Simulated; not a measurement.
Single-point calculation of ZrN (charge −6)

- system: ZrN (Fm-3m, 2 atoms in the cell, total charge −6)
- method: DFT, PBEsol, plane waves, PAW, no spin polarisation

The structure derives from an entry of the Crystallography Open Database. Some settings of this run were made unusual or wrong on purpose. Figures and captions count atoms from 1; the log counts them from 0 in places.

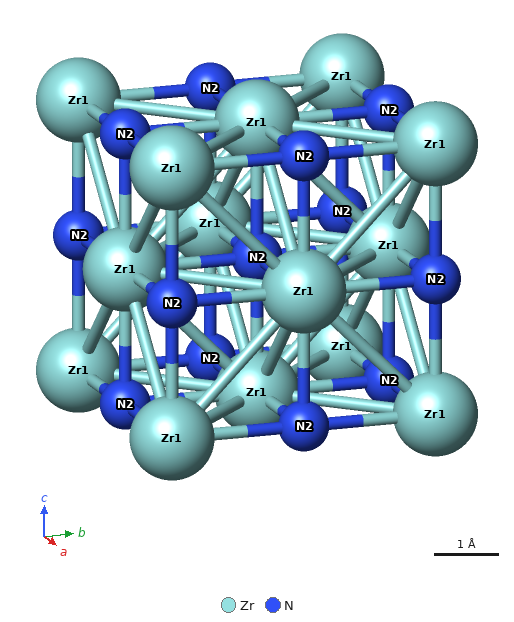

**Figure 1.** The structure (ball-and-stick view of the cell 4 times as large as that of the calculation, set on its symmetry axes, seen slightly off an axis; atoms are numbered from 1 in the order of the input).

### The input
```yaml
crystal:
  lattice:
    - [0.0, 2.2176055673, 2.2176055673]
    - [2.2176055673, 0.0, 2.2176055673]
    - [2.2176055673, 2.2176055673, 0.0]
  atoms:
    - { symbol: Zr, position: [0.0, 0.0, 0.0] }
    - { symbol: "N", position: [0.5, 0.5, 0.5] }
basis:
  ecutwfc: 420
kpoints:
  mp_grid: { grid: [16, 16, 16] }
hamiltonian:
  xc: pbesol
scf:
  occupations: { method: fermi_dirac, width: 0.15 }
  max_iter: 50
output:
  forces: true
  eigenvalues: true
  stress: true
total_charge: -6
```

Hardware: 1 thread of Intel Xeon @ 2.50GHz (Skylake/Cascade Lake), 32 GiB of memory available, shared host.

Run as:
```bash
dft run input.yaml --threads 1 --pin off --max-ram 3072MiB --backend cpu --events-out ev --progress --plain --runs-dir out
```

### Output
```
Engine: dft, x86_64-unknown-linux-gnu
Pseudopotentials: kind: paw
Pseudopotential: Zr, paw, valence charge 12, recommended cutoff 420 eV (normal), Zr.paw
Pseudopotential: N, paw, valence charge 5, recommended cutoff 420 eV (normal), N.paw
Functional definition: PBEsol
  exchange = pbesol_x
  correlation = pbesol_c
Crystal: 2 atoms, lattice volume = 21.811 Å³
Basis set: ecut = 420 eV, 411 PW (Γ), exchange–correlation on 48×48×48 points (8 copies of the dense FFT grid, shifted against one another)
Bands: 16, of which v1, the nominal top of the filled ones, is band 12 counted from 1 (11 counted from 0)
Symmetry: 48 space group operations
Space group: Fm-3m (ITA 225), of the structure as read, at distance tolerance 2.8e-5 Å
k-points: 145 of 4096
Non-local potential: Zr, projectors of the file, l = 0: 3, l = 1: 2, l = 2: 2, l = 3: 2
Non-local potential: N, projectors of the file, l = 0: 2, l = 1: 2, l = 2: 1
PAW form: soft (Blöchl's): semilocal exchange-correlation on the pseudo side does not see the compensation charge
PAW frozen core: Zr, regenerated for the run's functional, and the local potential with it (the file was generated under x = pbe(κ = 0.804, μ = 0.2195149727645171), c = pbe(β = 0.06672455060314922))
PAW frozen core: N, regenerated for the run's functional, and the local potential with it (the file was generated under x = pbe(κ = 0.804, μ = 0.2195149727645171), c = pbe(β = 0.06672455060314922))
PAW one-centre angular grid: Zr, 590 points (default); XC on 64 Gauss nodes
PAW one-centre angular grid: N, 110 points (default); XC on 64 Gauss nodes
Initial density: superposition of atomic densities (neutral atoms scaled as one to the charged cell's electrons: chi_scale 0, normalization atom), corrected by the library's trained network
Initial wavefunctions: pseudopotential atomic-orbital guess
Functional: x = pbesol(κ = 0.804, μ = 0.12345679012345678), c = pbesol(β = 0.046)
SCF iter   1: F=—  HF=-4398.853585 eV  |F-HF|=—  |Δ(HF+E_count)|=         —  Δρ=5.15e-1  dr2=5.46e1  ethr=1.77e-3  ⟨swp⟩=4.2  Hψ=10188  notcnv=0
preconditioner: auto → none  [metal: Δε(μ)=0.015 eV  Ē_g=19.154 eV  σ=0.150 eV  W_gap=0.02  n_scr=8 (ndim 8)  ℏωp=36.4 eV  f_vac=0.000  D(μ)=1.09/eV (n_scr^D=14)  sad-step TF]
SCF iter   2: F=—  HF=-4382.997860 eV  |F-HF|=—  |Δ(HF+E_count)|=    1.59e1  Δρ=2.74e-1  dr2=1.65e1  ethr=1.77e-3  ⟨swp⟩=3.3  Hψ=6692  notcnv=0
SCF iter   3: F=—  HF=-4376.764585 eV  |F-HF|=—  |Δ(HF+E_count)|=    6.23e0  Δρ=2.73e-2  dr2=1.71e-1  ethr=1.77e-3  ⟨swp⟩=4.1  Hψ=7363  notcnv=0
SCF iter   4: F=—  HF=-4376.742802 eV  |F-HF|=—  |Δ(HF+E_count)|=   2.18e-2  Δρ=7.39e-3  dr2=7.30e-3  ethr=7.45e-4  ⟨swp⟩=2.8  Hψ=5535  notcnv=0
SCF iter   5: F=—  HF=-4376.741642 eV  |F-HF|=—  |Δ(HF+E_count)|=   1.16e-3  Δρ=1.12e-3  dr2=2.61e-4  ethr=3.17e-5  ⟨swp⟩=2.5  Hψ=3717  notcnv=0
SCF iter   6: F=—  HF=-4376.741568 eV  |F-HF|=—  |Δ(HF+E_count)|=   7.45e-5  Δρ=7.76e-5  dr2=5.98e-7  ethr=1.14e-6  ⟨swp⟩=2.0  Hψ=3801  notcnv=0
SCF iter   7: F=—  HF=-4376.741567 eV  |F-HF|=—  |Δ(HF+E_count)|=   9.51e-7  Δρ=8.59e-6  dr2=1.24e-8  ethr=4.35e-10  ⟨swp⟩=6.1  Hψ=12000  notcnv=0
SCF iter   8: F=-4376.741567 eV  HF=-4376.741567 eV  |F-HF|=5.55e-11  |Δ(HF+E_count)|=   3.20e-9  Δρ=5.07e-7  dr2=6.19e-11  ethr=5.40e-11  ⟨swp⟩=1.6  Hψ=6793  notcnv=0
SCF 1 converged in 8 iterations: F = -4376.741567 eV  dr2 = 6.19e-11
  greatest PAW one-centre occupation: 1.001 electrons in one spin orbital (limit 2), on the Zr atom at site 0 (counted from 0), in its partial waves of l = 0
```

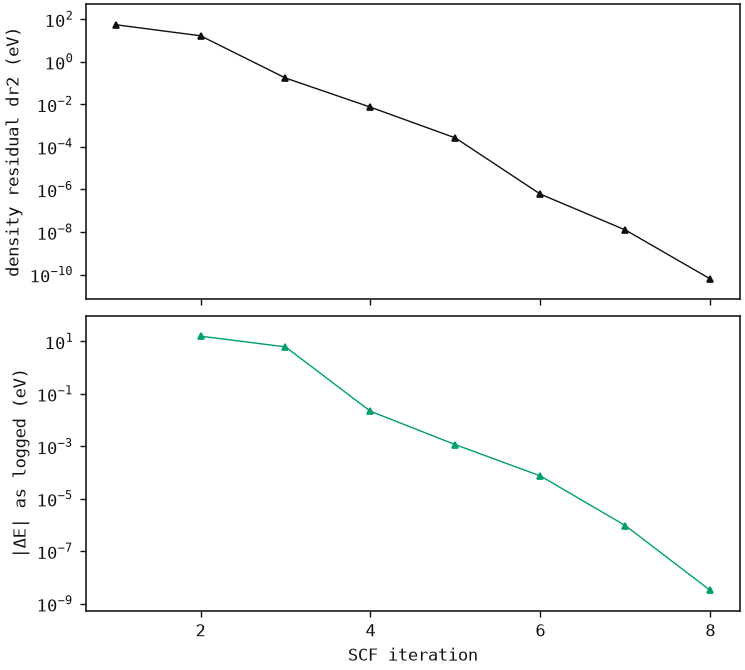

**Figure 2.** Convergence of the self-consistent field: density residual dr2 and size of the energy change against the SCF iteration. The residual falls at every step.

```
SCF converged after 8 iterations
Free energy (F): -4376.741567 eV
Harris-Foulkes:  -4376.741567 eV  (|F-HF|=5.55e-11)
Internal energy: -4376.632478 eV  (E = F + TS)
E sigma→0 (E₀):  -4376.687022 eV
Entropy (-TS):   -0.109089 eV (-54.545 meV/atom)
Fermi energy:    24.455335 eV
--- Per-component energies (eV) ---
  E_band       = 139.737117
  E_kinetic    = 658.249933
  E_local      = -581.275822  (includes V_loc(G=0)·N_el)
  E_nonlocal   = 161.520834
  E_hartree    = 199.865837
  E_xc         = -303.461333
  E_vxc        = -375.861926  (∫ρ·V_xc dr)
  E_paw        = -3041.620258  (= ΣΔE_a)
  E_vpaw       = -122.627856  (= ΣTr[D̂ρ^β])
  E_aug_tail   = 0.000143  (compensation charges beyond the density's cutoff)
  E_ewald      = -1470.105629
  E_core_change = 0.193819  (= ΣΔE_core)
  E_smearing   = -0.109089  (= −TS)
  E_closure    = 0.000000  (closes the sum)
  E_deformation_potential = -172.030502  (in the stress; not in F)
  Σ components = -4376.741567   (vs F -4376.741567, Δ=0.00e0)
--- Forces (eV/Å), atoms counted from 1 ---
  atom   1  Zr    -0.00000000     0.00000000     0.00000000
  atom   2  N      0.00000000    -0.00000000    -0.00000000
  max |Σ_I F_I| component: 6.02e-30 eV/Å
--- Stress (GPa, compression-positive) ---
     -193.442568      -0.000000       0.000000
       -0.000000    -193.442568       0.000000
        0.000000       0.000000    -193.442568
  P = ⅓ Tr σ = -193.4426 GPa (-1934.426 kbar)
--- Band table (eV; the first three rows and the last of 145) ---
  k-point 0: bands = ["-27.5576", "-5.3026", "-5.3026", "-5.3026", "1.2615", "15.4363", "15.4363", "15.4363", "18.0022", "18.0022", "18.0022", "20.9732", "20.9732", "21.2150", "25.4668", "43.4997"]
  k-point 1: bands = ["-27.5457", "-5.4367", "-5.3091", "-5.3091", "1.4198", "15.0144", "15.1725", "15.1725", "18.0928", "18.1588", "18.1588", "21.3178", "21.3178", "21.4993", "25.8693", "41.6832"]
  k-point 2: bands = ["-27.5117", "-5.7909", "-5.3275", "-5.3275", "1.8459", "14.0678", "14.5656", "14.5656", "18.2381", "18.5703", "18.5703", "22.2156", "22.2156", "22.2291", "26.9736", "39.5910"]
  k-point 144: bands = ["-27.1298", "-6.6734", "-6.6734", "-6.2989", "2.9326", "12.2161", "13.3738", "13.3738", "19.5544", "19.5544", "25.3182", "25.3850", "26.4133", "31.2061", "31.3195", "31.3195"]
```

### What the run reported

| quantity | value |
| --- | --- |
| outcome | converged |
| space group (tolerance 0.01 Å) | Fm-3m (225) |
| electrons treated | 23 |
| free energy | −4376.7416 eV |
| Fermi energy | 24.455 eV |
| gap on the k-point mesh | none (metallic) |
| pressure | −193.44 GPa |
| largest force (length of the vector) | under 0.001 eV/Å |
| wall time | 4.2 s |
| peak memory | 0.4 GiB |

### What went wrong

This input holds a deliberate fault: a charge that the system can't hold (`total_charge`). The cell cannot bind or give up so many electrons; the background charge dominates. The run converged all the same; its numbers are those of the faulty input and shouldn't be used. Results for this metal are sensitive to the k-point mesh.
